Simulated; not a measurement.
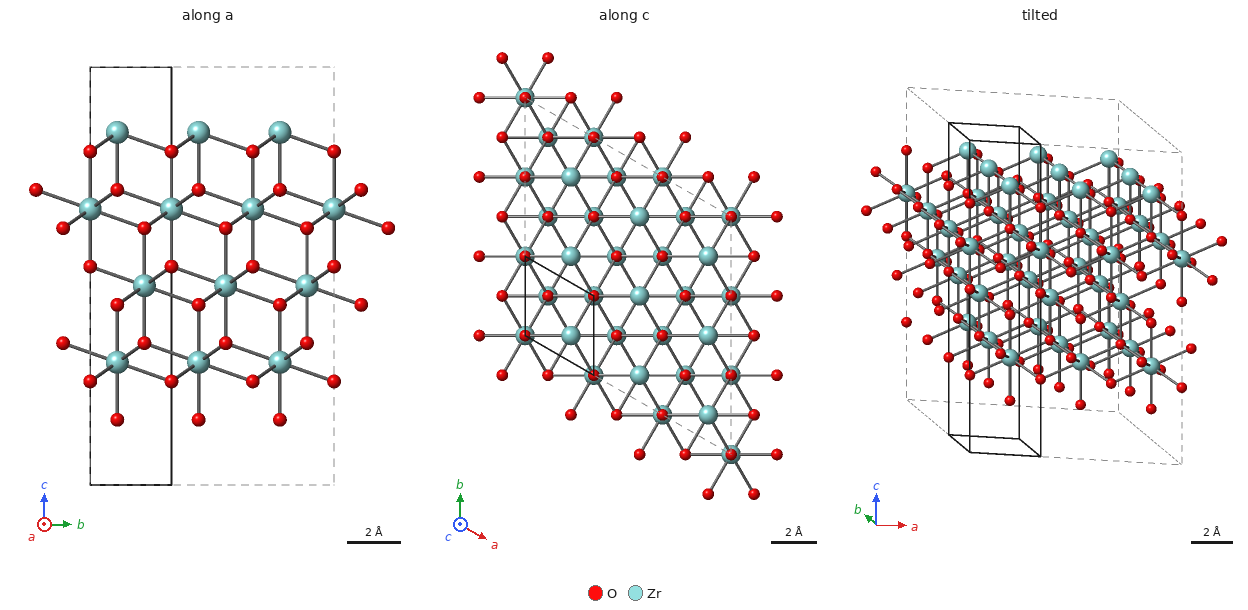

View along the a axis, along the c axis and slightly off an axis, drawn as a ball-and-stick model. The structure is repeated 3×3×1 times; solid lines mark one conventional unit cell. Some atoms of the next cells are drawn as well. Cell: a = 3.599 Å, b = 3.599 Å, c = 16.019 Å, α = 90.00°, β = 90.00°, γ = 120.00°.

In words:

The structure is one of ZrO2. Its lattice is primitive hexagonal, its space group P3m1 (No. 156). Counting shared atoms by their share gives 4 Zr, 8 O, or 12 atoms. Counting atoms within bonding range gives coordination numbers of Zr 4 to 8 (mean 7.0) and O 1 to 4 (mean 3.5). Not all metal-metal contacts are counted. The bonds build ZrO2 layers parallel to (001).

The model was built from a structure as deposited in the Crystallography Open Database, from which, or from its relaxed cell, a slab was cut. Earlier steps of the study may have refined or changed the cell and positions. A calculation with the program used it as input.

At this level of theory the cell isn't at rest (force components up to 3.9 eV/Å), so its distances can differ from those at equilibrium, the more so the softer the solid.

The r2SCAN single point behind this (12 atoms in its input) needed 83 s of wall time on one thread of Arm Neoverse V2, with a peak memory of 0.74 GiB. Command: `dft run input.yaml --threads 1 --pin off --max-ram 2560MiB --backend cpu --events-out ev --progress --plain --runs-dir out`. The host was shared, so the time is rough. The program was a development build.
